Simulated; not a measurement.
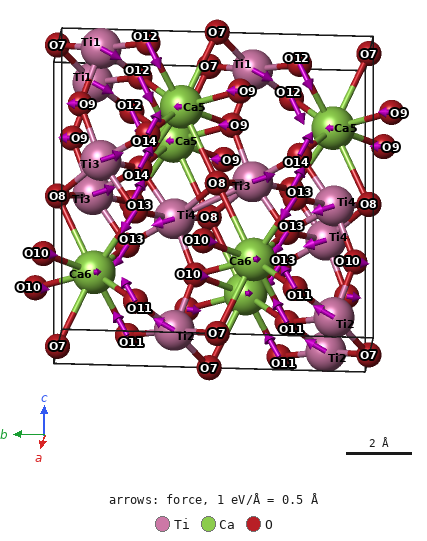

Starting geometry of solid CaTi$_{2}$O$_{4}$ (set up in Cmcm) with the computed forces as purple arrows. A ball-and-stick model of the conventional cell (2 times the calculation's cell), seen from a free direction. Lengths and directions refer to the drawn axes.

The start goes back to a measured structure.

Level of theory: DFT, PAW plane waves, PBE+U.

Input file:
```yaml
crystal:
  lattice:
    - [-4.86130343, 0.0, 1.56729182]
    - [0.0, -9.97149439, 0.0]
    - [4.86130343, 0.0, 1.56729182]
  atoms:
    - { symbol: Ti, position: [0.874, 0.935, 0.126], spin: 1.0 }
    - { symbol: Ti, position: [0.126, 0.065, 0.874], spin: 1.0 }
    - { symbol: Ti, position: [0.874, 0.565, 0.126], spin: 1.0 }
    - { symbol: Ti, position: [0.126, 0.435, 0.874], spin: 1.0 }
    - { symbol: Ca, position: [0.616, 0.75, 0.384], spin: 0.0 }
    - { symbol: Ca, position: [0.384, 0.25, 0.616], spin: 0.0 }
    - { symbol: O, position: [0.5, 0.0, 0.5], spin: 0.0 }
    - { symbol: O, position: [0.5, 0.5, 0.5], spin: 0.0 }
    - { symbol: O, position: [0.94, 0.75, 0.06], spin: 0.0 }
    - { symbol: O, position: [0.06, 0.25, 0.94], spin: 0.0 }
    - { symbol: O, position: [0.764, 0.1, 0.236], spin: 0.0 }
    - { symbol: O, position: [0.236, 0.9, 0.764], spin: 0.0 }
    - { symbol: O, position: [0.764, 0.4, 0.236], spin: 0.0 }
    - { symbol: O, position: [0.236, 0.6, 0.764], spin: 0.0 }
  symmetry: { detect: false, time_reversal: true }
kpoints:
  mp_grid: { grid: [6, 2, 6], shift: [0, 0, 0] }
magnetization:
  spin_polarized: true
scf:
  occupations: { method: methfessel_paxton, width: 0.0702 }
  lower_state_search: "off"
hamiltonian:
  pseudopotentials: { kind: paw }
  xc: pbe
  hubbard:
    projectors: all-electron-ortho-atomic
    sites: [{ species: Ti, l: d, u: 6.72, j: 0.62 }]
basis:
  ecutwfc: 420
  fft_grid_basis: typed
relax:
  max_steps: 40
  cell: { p_target: 0.0 }
  f_tol: 0.03
output:
  forces: true
  stress: true
  eigenvalues: true
  populations: true
  elf: true
  write_potential: true
  volumetric_format: npy
  dos:
    e_range: [-12, 8]
    de: 0.05
    projected: { site_lists: { Ca: [Ca], O: [O], Ti: [Ti] } }
  write_density: true
  bader: false
checkpoint:
  read: saved_state
```

Command:
```bash
dft run input.yaml --threads 2 --pin off --max-ram 4096MiB --backend cpu --events-out ev --progress --plain --runs-dir out
```

> What follows when this structure is relaxed?

It isn't relaxed: the largest force vector, on O12, is 1.91 eV/Å. The atoms end up moving mostly along the starting forces (cosine between the two patterns 0.89). The largest move relative to the cell is that of O12, 0.12 Å along [0 −1 −1]. Largest moves by element: O 0.12 Å, Ti 0.09 Å, Ca 0.05 Å. The volume changes by +8.2 %, with a 3.135 → 3.170 Å (+1.1 %), b 9.723 → 10.273 Å (+5.7 %), c 9.971 → 10.101 Å (+1.3 %). Some distances before and after: Ti1–Ti2 2.762 → 3.076 Å, Ti3–Ti4 2.766 → 3.076 Å, Ti2–O7 2.076 → 2.209 Å, Ti1–O7 2.092 → 2.209 Å. Bond angles that change, for instance: O10–Ti2–O12 165.9° → 175.2°, Ti1–O9–Ti3 141.6° → 132.6°, Ti2–O10–Ti4 141.3° → 132.6°. The space group (tolerance 0.01 Å) goes from P1 (No. 1) to Cmcm (No. 63). The energy falls by 93.3 meV per atom in 7 accepted moves (9 points after the start). The largest force component goes from 1.7 to 0.0025 eV/Å. Pressure: 16.83 GPa at the start and 0.01 GPa at the end. The SCF was repeated twice at an unchanged geometry on a basis and grid sized afresh for the cell, which shifted the energy by 5.4 meV per atom at most. The program noted that the start was displaced slightly to test its symmetry, and that the starting moments weren't kept.

The run behind this (14 atoms in its input) took 14 min of wall time on 2 threads of Intel Xeon Platinum 8488C (Sapphire Rapids), with a peak memory of 1.2 GiB. The host was shared with other jobs. The program was a development build.
